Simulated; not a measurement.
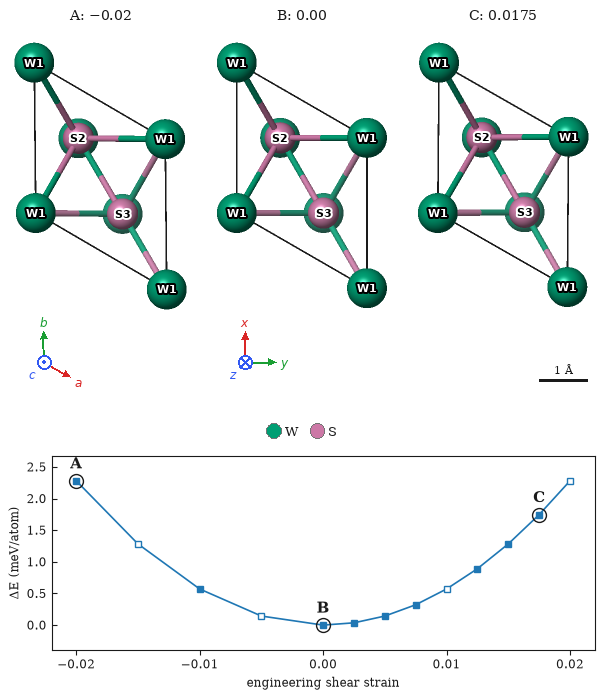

A scan of a crystal of WS$_{2}$ (R3m): the cell is strained in shear in the xy plane, with the atoms kept at their fractional coordinates. x, y and z are the Cartesian axes of the input. The lettered frames are marked on the plot. Hollow markers are points alike by symmetry, not computed again. Style: ball-and-stick. Shown: the conventional cell (3 times the calculation's cell), along the c axis. Lengths and directions refer to the drawn axes.

Computed with DFT PBEsol, scalar-relativistic, plane waves, PAW. (plane-wave cutoff 420 eV; k-point mesh 12 × 12 × 12; occupations gaussian; smearing width 0.05 eV; no spin polarisation). Energies (free energies at the smearing named) are counted from the cell as listed in its source, which wasn't relaxed.

### Read off the main features of the energy profile.

Of the computed points the lowest is at the strain 0.00, 0.00 meV/atom. At the ends of the scan the energy is 2.28 meV/atom (−0.02) and 2.28 meV/atom (0.02). The unrelaxed reference is under a pressure of −0.6 GPa. The distortion takes the space group from R3m to P1. At the strain −0.02 the cell of the drawing goes a 3.158 → 3.185 Å, γ 120.0° → 120.9°.

The computed points:

| engineering shear strain | ΔE (meV/atom) |
| --- | --- |
| −0.0200 | 2.28 |
| −0.0150 | 1.28 |
| −0.0100 | 0.57 |
| −0.0050 | 0.14 |
| 0.0000 | 0.00 |
| 0.0025 | 0.04 |
| 0.0050 | 0.14 |
| 0.0075 | 0.32 |
| 0.0100 | 0.57 |
| 0.0125 | 0.89 |
| 0.0150 | 1.28 |
| 0.0175 | 1.75 |
| 0.0200 | 2.28 |

Points that are alike by symmetry were computed once.

Cost: 9 of the runs behind this (PBEsol single point; inputs of 3 atoms) needed 19 s to 2 min of wall time each (median 88 s), on one thread of Arm Neoverse V1 or Arm Neoverse V2. Launch command: `dft run input.yaml --threads 1 --pin off --max-ram 2560MiB --backend cpu --events-out ev --progress --plain --runs-dir out`. The hosts were shared with other jobs. The program was a development build.
